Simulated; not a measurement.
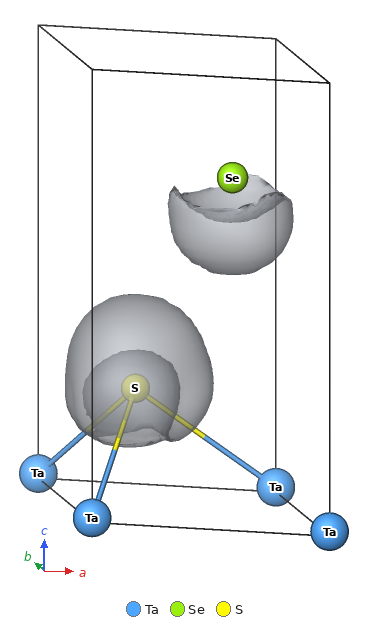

The picture shows: TaSeS. Isosurface of the ELF at 0.8 (grey), seen slightly off an axis. Core shells and regions of very low density are left out. Sticks mark near contacts.

Space group P3m1; a structure from a database of computed crystals, not necessarily the ambient phase; computed without spin polarisation.

These are results of an electronic-structure code, DFT r2SCAN, scalar-relativistic, plane waves, PAW, not measurements.

In a PAW calculation such maps are meaningful between the atoms, not at the nuclei.

Input

```
crystal:
  lattice:
    - [3.4333277683, 0.0, 0.0]
    - [-1.7166638842, 2.9733490669, 0.0]
    - [0.0, 0.0, 6.39995]
  atoms:
    - { symbol: Ta, position: [0.0, 0.0, 0.010597] }
    - { symbol: Se, position: [0.66666667, 0.33333333, 0.743908] }
    - { symbol: S, position: [0.33333333, 0.66666667, 0.245495] }
basis:
  ecutwfc: 500
kpoints:
  mp_grid: { grid: [12, 12, 8] }
hamiltonian:
  xc: r2scan
scf:
  occupations: { method: gaussian, width: 0.1 }
output:
  forces: true
  stress: true
  eigenvalues: true
  write_density: true
  write_potential: true
  elf: true
  volumetric_format: npy
relax:
  adjacent_minimum: "off"
  f_tol: 0.005
  max_steps: 80
  cell: { stress_tol: 0.05 }
```

Command:

```sh
dft run input.yaml --threads 1 --pin off --max-ram 2560MiB --backend cpu --events-out ev --progress --plain --runs-dir out
```

Below, planes, directions and counts refer to the conventional cell (a = 3.44 Å, b = 3.44 Å, c = 6.37 Å, α = 90.00°, β = 90.00°, γ = 120.00°).

The fields are those of the run's last geometry, not of the input's.

Describe the localisation domains.

The ELF exceeds this value in one lobe on Se, pointing away from the bonds (lone pairs) and one region wrapped around S (its valence shell), counted in one cell of 3 atoms. Any copies at cell faces, edges or corners count once.

Values along the shortest contacts:
Ta–S (2.47 Å): the ELF peaks at about 0.85 in the valence shell of S, 0.8 Å from its nucleus, and is about 0.45 at the midpoint. Ta–Se (2.59 Å): the ELF is about 0.50 at the midpoint.

Does the calculation give a band gap?

It has no gap at the Fermi level in this calculation; for some compounds with open d or f shells that is a failure of the functional, or of the magnetic order tried, and not a property.
